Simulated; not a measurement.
# A point defect in SiO2: what the electrons do

Supercell: a = 9.50 Å, b = 9.50 Å, c = 10.06 Å, α = 118.17°, β = 118.17°, γ = 90.00°.

Level of theory: DFT PBE, scalar-relativistic, plane waves, PAW.

Core electrons are frozen (PAW), so the maps are meaningful between the atoms, not at the nuclei.

### 1. The defect

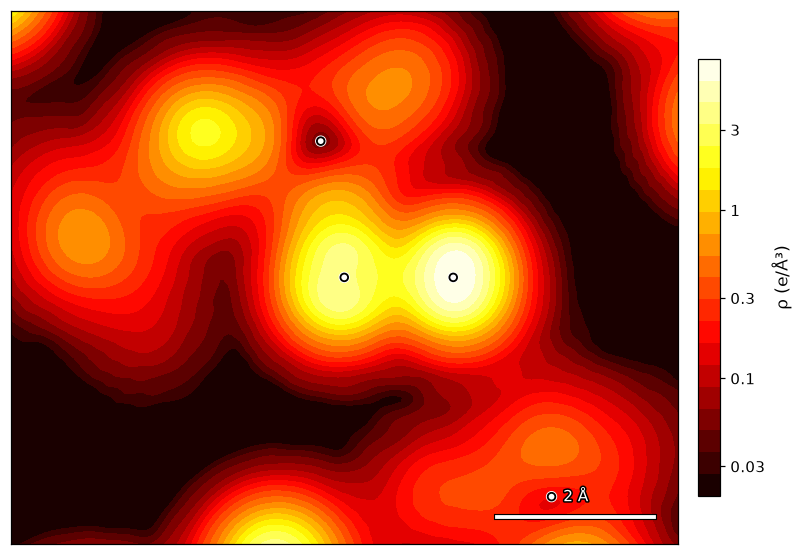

A point defect in SiO2, in a 48-site supercell (relaxed): valence pseudo-density, on a plane through the defect site (centre) and two of its neighbours; periodic copies of the defect may show near the edges. Circles mark nuclei.

Host space group I-42d; k mesh 2×2×2, Gaussian smearing of 0.05 eV; spin-polarised. The whole host distorts in the relaxation (its database cell isn't a minimum at this level), so more than the defect changes. Periodic copies of the defect are only 9.5 Å apart, so its states may overlap. The defect started at one place with small seeded moments; other sites and spin states weren't tried.

Which defect is it: interstitial N, an oxygen vacancy or a silicon vacancy?

Answer. Interstitial N: the cell holds an extra atom off the host sites. Counted by group (filled d shells left out), the cell holds 5 valence electrons more than the perfect one.

### 2. Spin

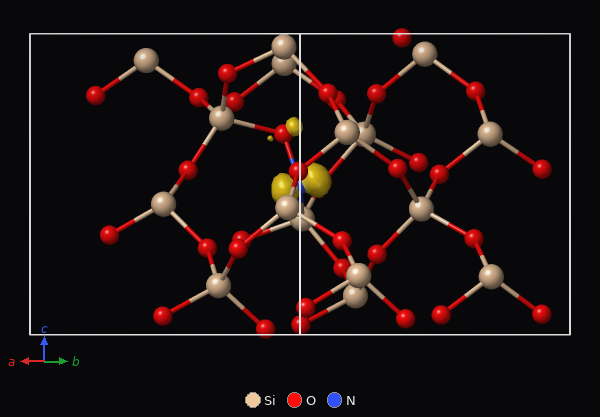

*Interstitial N in SiO2 (48-site supercell, relaxed). Spin density (up less down): yellow surfaces at +0.3, none at −0.3 e/Å³, in the supercell (defect at the centre) seen along [110].*

What does the spin density show?

Answer. The supercell carries 1.0 μB.
- The unpaired spin is localised: over 95 % of it stands above the even share that like atoms far from the site hold, and about 90 % lies on the two atoms within 1.7 Å of the site, out of 49. The largest shares are on the N atom at the site (75 %) and one O atom 1.4 Å from the site (20 %).
- Shares are sums over atomic cells sized by the Bader volumes, so neighbours' cells catch the tails of the central atom's orbitals, and their own moments can be near zero or opposite.

### 3. States near the Fermi level

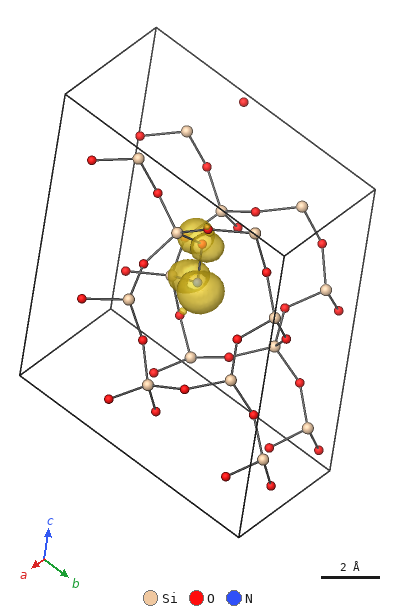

*Interstitial N in SiO2 (48-site supercell, relaxed). Density of the Kohn–Sham states between −0.68 and −0.61 eV from the Fermi level (set midway between the highest filled and lowest empty level), scaled to one electron: yellow surface at 0.04 1/Å³, in the supercell (defect at the centre) seen slightly off an axis.*

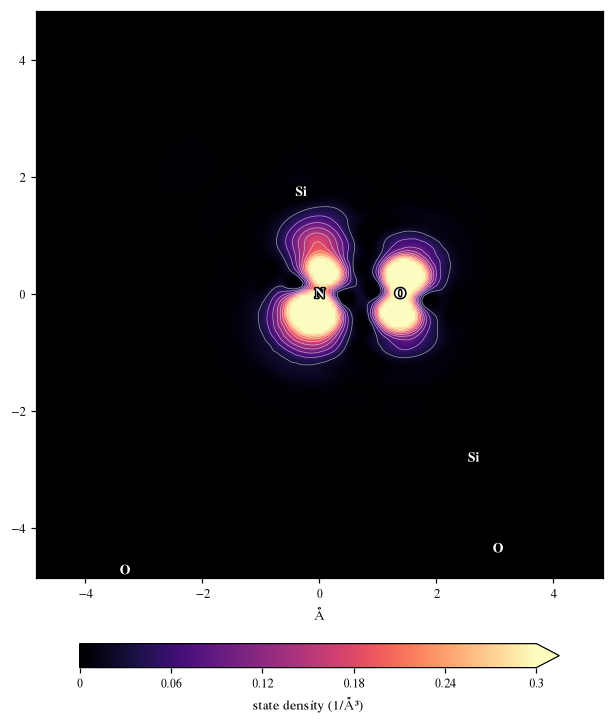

Also shown: a map on a plane through the defect site (centre) and two of its neighbours; periodic copies of the defect may show near the edges.

Describe this state.

Answer. The state is localised: over 95 % of it stands above the even share that like atoms far from the site hold, and about 85 % lies on the two atoms within 1.7 Å of the site, out of 49. The largest shares are on the N atom at the site (50 %) and one O atom 1.4 Å from the site (30 %). Shares are sums over atomic cells sized by the Bader volumes. Projected on a minimal set of atomic orbitals, a measure other than the cells, its character is N 2p (50 %) and O 2p (40 %). The window holds 1 spin-orbital, filled, all of one spin. The perfect supercell's gap on this k mesh is 6.0 eV (semilocal functionals narrow gaps, and a coarse mesh can miss the band edges).

### 4. Another window

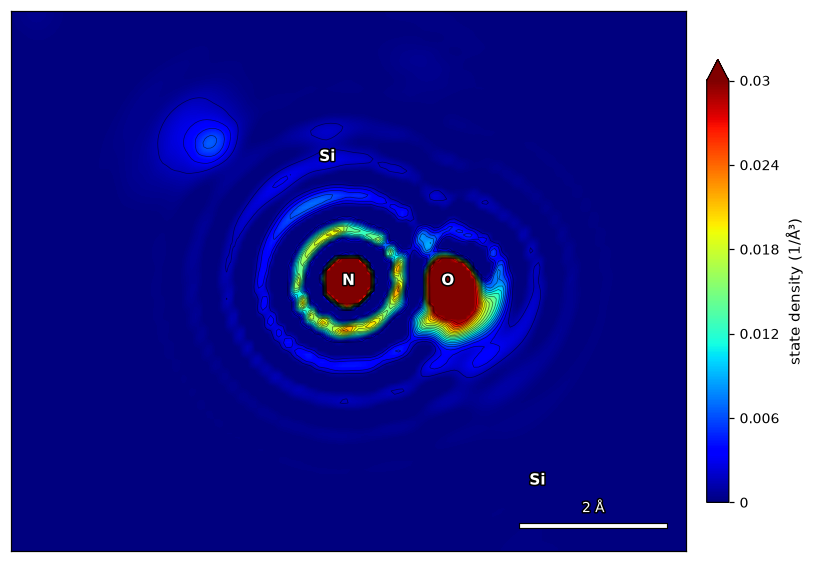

Interstitial N in SiO2 (48-site supercell, relaxed). Density of the Kohn–Sham states between +0.61 and +0.68 eV from the Fermi level (set midway between the highest filled and lowest empty level), scaled to one electron: a map on a plane through the defect site (centre) and two of its neighbours; periodic copies of the defect may show near the edges.

Describe this state.

Answer. The state is localised: over 95 % of it stands above the even share that like atoms far from the site hold, and about 85 % lies on the two atoms within 1.7 Å of the site, out of 49. The largest shares are on the N atom at the site (65 %) and one O atom 1.4 Å from the site (20 %).
Shares are sums over atomic cells sized by the Bader volumes.
Projected on a minimal set of atomic orbitals, a measure other than the cells, its character is N 2p (75 %) and O 2p (20 %).
The window holds 1 spin-orbital, empty, all of one spin.
The perfect supercell's gap on this k mesh is 6.0 eV (semilocal functionals narrow gaps, and a coarse mesh can miss the band edges).

### 5. Changing the charge

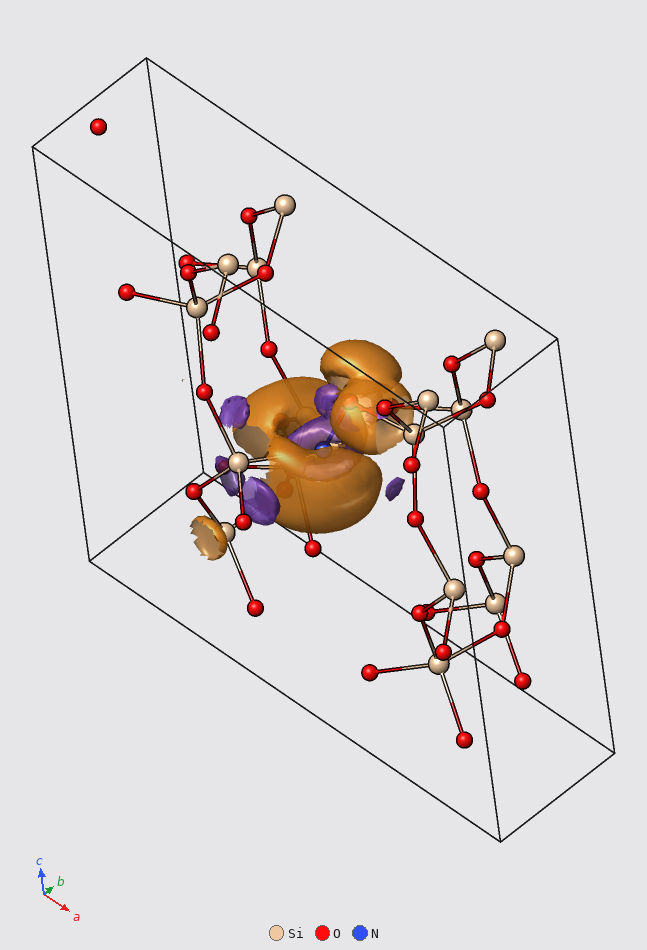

*Interstitial N in SiO2 (48-site supercell, charge −1 at the neutral defect's positions). Change of density from the neutral defect, for each electron added, positive where density is gained: orange surfaces at +0.02 and purple ones at −0.02 1/Å³, in the supercell (defect at the centre) seen slightly off an axis (the regions close to the nuclei are left out). Cores are masked to 0.8 Å (Si), 0.6 Å (O) and 0.6 Å (N).*

Host space group I-42d; k mesh 2×2×2, Gaussian smearing of 0.05 eV; spin-polarised; the charge is compensated by a uniform background, with no correction for the cell's size. The whole host distorts in the relaxation (its database cell isn't a minimum at this level), so more than the defect changes. The N atom has relaxed 1.4 Å away from where it was put; distances are from its end position. Periodic copies of the defect are only 9.5 Å apart, so its states may overlap. The defect started at one place with small seeded moments; other sites and spin states weren't tried.

Where does the charge come from or go?

Answer. The map is the change of the whole density, so it holds the host's screening as well as the carrier: about 60 % of it stands above the even share that like atoms far from the site hold, and about 50 % lies on the two atoms within 1.7 Å of the site, out of 49. The largest shares are on the N atom at the site (40 %) and one O atom 1.4 Å from the site (15 %). Shares are sums over atomic cells sized by the Bader volumes. The moment goes from 1.0 to 0.0 μB. The moment changes by about one μB, so the electron added is of one spin; this alone doesn't say whether it belongs to the defect or to a host band.

Run times: 3 min (neutral defect), 6.5 s (perfect supercell), 42 s (state densities) and 3 min (charged defect), on 4 threads of Arm Neoverse V2 (shared host).
